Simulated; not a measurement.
# Si$_{3}$N$_{4}$: field-gradient calculation (part 2 of 2)

Continued. System: Si$_{3}$N$_{4}$ (P31c, 28 atoms in the cell). Method: DFT, PBE, plane waves, PAW, no spin polarisation; cutoff 420 eV, 4×4×4 k-mesh, Fermi–Dirac smearing of 0.02 eV. The structure derives from an entry of the Crystallography Open Database. Some settings of this run were made unusual or wrong on purpose.

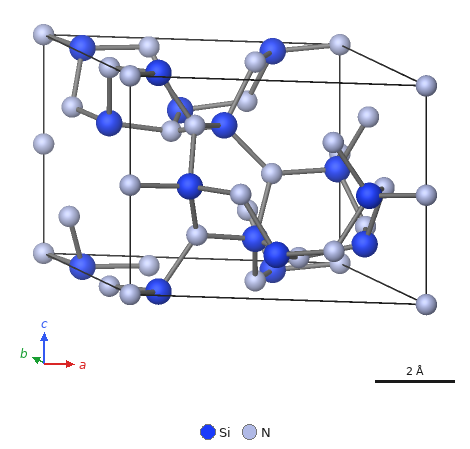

The input geometry (ball-and-stick view of the cell of the calculation, seen slightly off an axis).

**Output, continued**
```
--- Forces (eV/Å), atoms counted from 1 ---
  atom   1  Si     0.94195567    -1.51276052     0.59146441
  atom   2  Si     0.83911120     1.57213780     0.59146441
  atom   3  Si    -1.78106687    -0.05937728     0.59146441
  atom   4  Si    -1.78106687     0.05937728     0.59146441
  atom   5  Si     0.94195567     1.51276052     0.59146441
  atom   6  Si     0.83911120    -1.57213780     0.59146441
  atom   7  Si     0.69496402    -1.08198459     1.45911394
  atom   8  Si     0.58954413     1.14284879     1.45911394
  atom   9  Si    -1.28450815    -0.06086420     1.45911394
  atom  10  Si    -1.28450815     0.06086420     1.45911394
  atom  11  Si     0.69496402     1.08198459     1.45911394
  atom  12  Si     0.58954413    -1.14284879     1.45911394
  atom  13  N      0.00000000     0.00000000    -0.77555265
  atom  14  N      0.00000000    -0.00000000    -0.77555265
  atom  15  N      0.00000000    -0.00000000    -0.07157270
  atom  16  N      0.00000000    -0.00000000    -0.07157270
  atom  17  N     -0.12013227    -0.79051744    -0.80688876
  atom  18  N      0.74467432     0.29122112    -0.80688876
  atom  19  N     -0.62454205     0.49929632    -0.80688876
  atom  20  N     -0.62454205    -0.49929632    -0.80688876
  atom  21  N     -0.12013227     0.79051744    -0.80688876
  atom  22  N      0.74467432    -0.29122112    -0.80688876
  atom  23  N      0.71927896    -0.06884378    -0.96132149
  atom  24  N     -0.30001902     0.65733574    -0.96132149
  atom  25  N     -0.41925994    -0.58849196    -0.96132149
  atom  26  N     -0.41925994     0.58849196    -0.96132149
  atom  27  N      0.71927896     0.06884378    -0.96132149
  atom  28  N     -0.30001902    -0.65733574    -0.96132149
  max |Σ_I F_I| component: 4.21e-5 eV/Å
--- Stress (GPa, compression-positive) ---
        3.980408       0.000000       0.000000
        0.000000       3.980408       0.000000
       -0.000000       0.000000       3.306874
  P = ⅓ Tr σ = 3.7559 GPa (37.559 kbar)
--- PAW observables at the nuclei: V_zz in 10²¹ V/m², potentials from the cell's mean, atoms counted from 1 ---
  atom   1  Si V_zz =    +2.078541   η = 0.7833   by run symmetry: allowed
            electrostatic potential = -1359.598912 V   contact ρ = 12804.543128 e/Å³
  atom   2  Si V_zz =    +2.078541   η = 0.7833   by run symmetry: allowed
            electrostatic potential = -1359.598912 V   contact ρ = 12804.543123 e/Å³
  atom   3  Si V_zz =    +2.078541   η = 0.7833   by run symmetry: allowed
            electrostatic potential = -1359.598912 V   contact ρ = 12804.543126 e/Å³
  atom   4  Si V_zz =    +2.078541   η = 0.7833   by run symmetry: allowed
            electrostatic potential = -1359.598912 V   contact ρ = 12804.543126 e/Å³
  atom   5  Si V_zz =    +2.078541   η = 0.7833   by run symmetry: allowed
            electrostatic potential = -1359.598912 V   contact ρ = 12804.543128 e/Å³
  atom   6  Si V_zz =    +2.078541   η = 0.7833   by run symmetry: allowed
            electrostatic potential = -1359.598912 V   contact ρ = 12804.543123 e/Å³
  atom   7  Si V_zz =    -1.676022   η = 0.2884   by run symmetry: allowed
            electrostatic potential = -1359.586818 V   contact ρ = 12804.169529 e/Å³
  atom   8  Si V_zz =    -1.676022   η = 0.2884   by run symmetry: allowed
            electrostatic potential = -1359.586818 V   contact ρ = 12804.169529 e/Å³
  atom   9  Si V_zz =    -1.676022   η = 0.2884   by run symmetry: allowed
            electrostatic potential = -1359.586818 V   contact ρ = 12804.169536 e/Å³
  atom  10  Si V_zz =    -1.676022   η = 0.2884   by run symmetry: allowed
            electrostatic potential = -1359.586818 V   contact ρ = 12804.169536 e/Å³
  atom  11  Si V_zz =    -1.676022   η = 0.2884   by run symmetry: allowed
            electrostatic potential = -1359.586818 V   contact ρ = 12804.169529 e/Å³
  atom  12  Si V_zz =    -1.676022   η = 0.2884   by run symmetry: allowed
            electrostatic potential = -1359.586818 V   contact ρ = 12804.169529 e/Å³
  atom  13  N  V_zz =    -5.166138   η = 0.0000   by run symmetry: allowed   C_q = -2.5533 MHz
            electrostatic potential = -515.886903 V   contact ρ = 1411.838809 e/Å³
  atom  14  N  V_zz =    -5.166138   η = 0.0000   by run symmetry: allowed   C_q = -2.5533 MHz
            electrostatic potential = -515.886903 V   contact ρ = 1411.838809 e/Å³
  atom  15  N  V_zz =    -3.727326   η = 0.0000   by run symmetry: allowed   C_q = -1.8422 MHz
            electrostatic potential = -516.228147 V   contact ρ = 1412.255328 e/Å³
  atom  16  N  V_zz =    -3.727326   η = 0.0000   by run symmetry: allowed   C_q = -1.8422 MHz
            electrostatic potential = -516.228147 V   contact ρ = 1412.255328 e/Å³
  atom  17  N  V_zz =    -4.848250   η = 0.1422   by run symmetry: allowed   C_q = -2.3962 MHz
            electrostatic potential = -515.783243 V   contact ρ = 1412.012219 e/Å³
  atom  18  N  V_zz =    -4.848250   η = 0.1422   by run symmetry: allowed   C_q = -2.3962 MHz
            electrostatic potential = -515.783243 V   contact ρ = 1412.012219 e/Å³
  atom  19  N  V_zz =    -4.848250   η = 0.1422   by run symmetry: allowed   C_q = -2.3962 MHz
            electrostatic potential = -515.783243 V   contact ρ = 1412.012219 e/Å³
  atom  20  N  V_zz =    -4.848250   η = 0.1422   by run symmetry: allowed   C_q = -2.3962 MHz
            electrostatic potential = -515.783243 V   contact ρ = 1412.012219 e/Å³
  atom  21  N  V_zz =    -4.848250   η = 0.1422   by run symmetry: allowed   C_q = -2.3962 MHz
            electrostatic potential = -515.783243 V   contact ρ = 1412.012219 e/Å³
  atom  22  N  V_zz =    -4.848250   η = 0.1422   by run symmetry: allowed   C_q = -2.3962 MHz
            electrostatic potential = -515.783243 V   contact ρ = 1412.012219 e/Å³
  atom  23  N  V_zz =    -4.482652   η = 0.1600   by run symmetry: allowed   C_q = -2.2155 MHz
            electrostatic potential = -515.775754 V   contact ρ = 1411.773846 e/Å³
  atom  24  N  V_zz =    -4.482652   η = 0.1600   by run symmetry: allowed   C_q = -2.2155 MHz
            electrostatic potential = -515.775754 V   contact ρ = 1411.773846 e/Å³
  atom  25  N  V_zz =    -4.482652   η = 0.1600   by run symmetry: allowed   C_q = -2.2155 MHz
            electrostatic potential = -515.775754 V   contact ρ = 1411.773846 e/Å³
  atom  26  N  V_zz =    -4.482652   η = 0.1600   by run symmetry: allowed   C_q = -2.2155 MHz
            electrostatic potential = -515.775754 V   contact ρ = 1411.773846 e/Å³
  atom  27  N  V_zz =    -4.482652   η = 0.1600   by run symmetry: allowed   C_q = -2.2155 MHz
            electrostatic potential = -515.775754 V   contact ρ = 1411.773846 e/Å³
  atom  28  N  V_zz =    -4.482652   η = 0.1600   by run symmetry: allowed   C_q = -2.2155 MHz
            electrostatic potential = -515.775754 V   contact ρ = 1411.773846 e/Å³
--- Band table (eV; the first three rows and the last of 13) ---
  k-point 0: bands = ["-10.2247", "-8.8424", "-8.8424", "-8.1674", "-8.0838", "-7.8722", "-7.8722", "-7.7003", "-7.1820", "-7.1820", "-6.5977", "-6.5548", "-6.3451", "-6.3451", "-6.2682", "-6.2458", "-1.6642", "-1.6642", "-0.8289", "-0.8289", "0.0281", "0.1346", "0.1346", "0.3612", "0.8421", "0.9722", "0.9722", "1.4891", "1.7907", "1.7907", "2.1242", "2.4190", "2.5781", "2.5781", "2.8432", "2.8432", "3.4474", "3.4474", "3.5728", "3.5728", "3.8800", "3.9901", "3.9901", "4.1521", "4.4027", "4.4027", "4.8564", "5.0924", "5.0924", "5.3245", "5.7920", "5.7920", "5.9097", "6.3385", "6.3971", "6.6633", "6.6633", "6.8936", "6.8936", "7.0757", "7.0757", "7.1877", "7.5089", "7.7271", "12.6235", "12.6235", "12.7908", "13.0828", "13.0828", "13.5508", "13.7180", "13.7180", "13.7656", "13.7656", "14.2932", "14.3775", "14.3775", "14.5909", "15.0130", "15.5898", "15.5898", "15.6115", "15.7928", "16.1048", "16.1048", "16.3275", "16.6576", "16.6576", "16.7834", "17.0594", "17.2414", "17.2414"]
  k-point 1: bands = ["-10.0382", "-8.7464", "-8.6785", "-8.6785", "-7.9786", "-7.8542", "-7.8542", "-7.5638", "-7.3431", "-7.3431", "-6.6062", "-6.6062", "-6.5426", "-6.4752", "-6.2754", "-6.2683", "-1.1391", "-1.1391", "-0.4582", "-0.4582", "0.1160", "0.1899", "0.1899", "0.4433", "0.8618", "0.8618", "1.0553", "1.7505", "1.7505", "1.8327", "1.9777", "2.3453", "2.3453", "2.5162", "2.6329", "2.6329", "3.0956", "3.0956", "3.5594", "3.6836", "3.6836", "4.1049", "4.1049", "4.2015", "4.3646", "4.3646", "4.7078", "4.8605", "4.8605", "5.4738", "5.6454", "5.7908", "5.7908", "6.0437", "6.2281", "6.4684", "6.4684", "6.8849", "6.8849", "7.0123", "7.0123", "7.1284", "7.3131", "7.5608", "12.9603", "12.9603", "13.4053", "13.6282", "13.6282", "14.0420", "14.0420", "14.1564", "14.2146", "14.2146", "14.4422", "14.6833", "14.6833", "14.8821", "15.1217", "15.5216", "15.5216", "15.6152", "15.8180", "16.0637", "16.0637", "16.2206", "16.2206", "16.3314", "16.4123", "16.8425", "16.8425", "17.0323"]
  k-point 2: bands = ["-9.5077", "-9.5077", "-8.2428", "-8.2428", "-8.2428", "-8.2428", "-7.7295", "-7.7295", "-7.1080", "-7.1080", "-7.1080", "-7.1080", "-6.4564", "-6.4564", "-6.2765", "-6.2765", "-0.1542", "-0.1542", "-0.1542", "-0.1542", "0.2936", "0.2936", "0.2936", "0.2936", "0.5104", "0.5104", "1.2114", "1.2114", "1.9102", "1.9102", "1.9102", "1.9102", "2.6657", "2.6657", "2.6657", "2.6657", "2.7283", "2.7283", "3.6460", "3.6460", "3.8050", "3.8050", "3.8050", "3.8050", "4.5690", "4.5690", "4.5690", "4.5690", "4.6929", "4.6929", "5.9475", "5.9475", "6.0386", "6.0386", "6.0386", "6.0386", "6.3936", "6.3936", "6.9596", "6.9596", "6.9596", "6.9596", "7.4626", "7.4626", "13.8729", "13.8729", "13.8729", "13.8729", "14.3742", "14.3742", "14.4833", "14.4833", "14.4833", "14.4833", "14.6857", "14.6857", "15.2007", "15.2007", "15.2007", "15.2007", "15.3001", "15.3001", "15.7758", "15.7758", "15.7758", "15.7758", "16.2914", "16.2914", "16.5735", "16.5735", "16.5735", "16.5735"]
  k-point 12: bands = ["-9.6940", "-9.2378", "-9.1578", "-8.3849", "-8.1085", "-8.0630", "-7.6586", "-7.2521", "-7.1005", "-7.0004", "-6.8120", "-6.5581", "-6.5350", "-6.4413", "-6.3602", "-6.3178", "-1.1562", "-1.1111", "-0.8319", "-0.7021", "-0.4955", "-0.0392", "0.2698", "0.5782", "0.8571", "1.1375", "1.3564", "1.4901", "1.7850", "1.7864", "1.9659", "2.3848", "2.5393", "2.6301", "2.8033", "3.3118", "3.4375", "3.5446", "3.5738", "3.7495", "3.7656", "3.8877", "3.9962", "4.1316", "4.2285", "4.4280", "4.7139", "4.7764", "5.0842", "5.3154", "5.3787", "5.6422", "5.9321", "5.9396", "6.1981", "6.4016", "6.4135", "6.6962", "6.7982", "6.8238", "6.9662", "7.2333", "7.2928", "7.4529", "12.9419", "13.0294", "13.3640", "13.4808", "13.6722", "13.8495", "13.9943", "14.0379", "14.2049", "14.3860", "14.5098", "14.5639", "14.7575", "14.9806", "15.1142", "15.3707", "15.3785", "15.6188", "15.6507", "15.8510", "15.9878", "16.1941", "16.2211", "16.4356", "16.5782", "16.6813", "16.8953", "16.9880"]
--- Löwdin populations: 28 sites ---
  site symbol       q [e]
     0     Si      2.5648
     1     Si      2.5648
     2     Si      2.5648
     3     Si      2.5648
     4     Si      2.5648
     5     Si      2.5648
     6     Si      2.5527
     7     Si      2.5527
     8     Si      2.5527
     9     Si      2.5527
    10     Si      2.5527
    11     Si      2.5527
    12      N      5.9634
    13      N      5.9634
    14      N      5.9765
    15      N      5.9765
    16      N      5.9531
    17      N      5.9531
    18      N      5.9531
    19      N      5.9531
    20      N      5.9531
    21      N      5.9531
    22      N      5.9759
    23      N      5.9759
    24      N      5.9759
    25      N      5.9759
    26      N      5.9759
    27      N      5.9759
  spilling = 0.014386 (of n_electrons = 128.000000)
```

**File populations.tsv**
```
# site	symbol	l	j	q
# orbitals = lowdin
# n_electrons = 128.000000
# spilling = 0.014386
0	Si	0_3S	-	0.812374
0	Si	1_3P	-	1.752396
1	Si	0_3S	-	0.812374
1	Si	1_3P	-	1.752396
2	Si	0_3S	-	0.812374
2	Si	1_3P	-	1.752396
3	Si	0_3S	-	0.812374
3	Si	1_3P	-	1.752396
4	Si	0_3S	-	0.812374
4	Si	1_3P	-	1.752396
5	Si	0_3S	-	0.812374
5	Si	1_3P	-	1.752396
6	Si	0_3S	-	0.792690
6	Si	1_3P	-	1.760006
7	Si	0_3S	-	0.792690
7	Si	1_3P	-	1.760006
8	Si	0_3S	-	0.792690
8	Si	1_3P	-	1.760006
9	Si	0_3S	-	0.792690
9	Si	1_3P	-	1.760006
10	Si	0_3S	-	0.792690
10	Si	1_3P	-	1.760006
11	Si	0_3S	-	0.792690
11	Si	1_3P	-	1.760006
12	N	0_2S	-	1.368434
12	N	1_2P	-	4.594921
13	N	0_2S	-	1.368434
13	N	1_2P	-	4.594921
14	N	0_2S	-	1.396712
14	N	1_2P	-	4.579799
15	N	0_2S	-	1.396712
15	N	1_2P	-	4.579799
16	N	0_2S	-	1.391072
16	N	1_2P	-	4.562017
17	N	0_2S	-	1.391072
17	N	1_2P	-	4.562017
18	N	0_2S	-	1.391072
18	N	1_2P	-	4.562017
19	N	0_2S	-	1.391072
19	N	1_2P	-	4.562017
20	N	0_2S	-	1.391072
20	N	1_2P	-	4.562017
21	N	0_2S	-	1.391072
21	N	1_2P	-	4.562017
22	N	0_2S	-	1.360328
22	N	1_2P	-	4.615595
23	N	0_2S	-	1.360328
23	N	1_2P	-	4.615595
24	N	0_2S	-	1.360328
24	N	1_2P	-	4.615595
25	N	0_2S	-	1.360328
25	N	1_2P	-	4.615595
26	N	0_2S	-	1.360328
26	N	1_2P	-	4.615595
27	N	0_2S	-	1.360328
27	N	1_2P	-	4.615595
```

Run times: of two timed runs behind this (inputs of 28 atoms), the shorter took 43 s of wall time and the longer 85 s, on one thread (processor not recorded). Launch command: `dft run input.yaml --threads 1 --pin off --max-ram 2560MiB --backend cpu --events-out ev --progress --plain --runs-dir out`. The program was a development build.
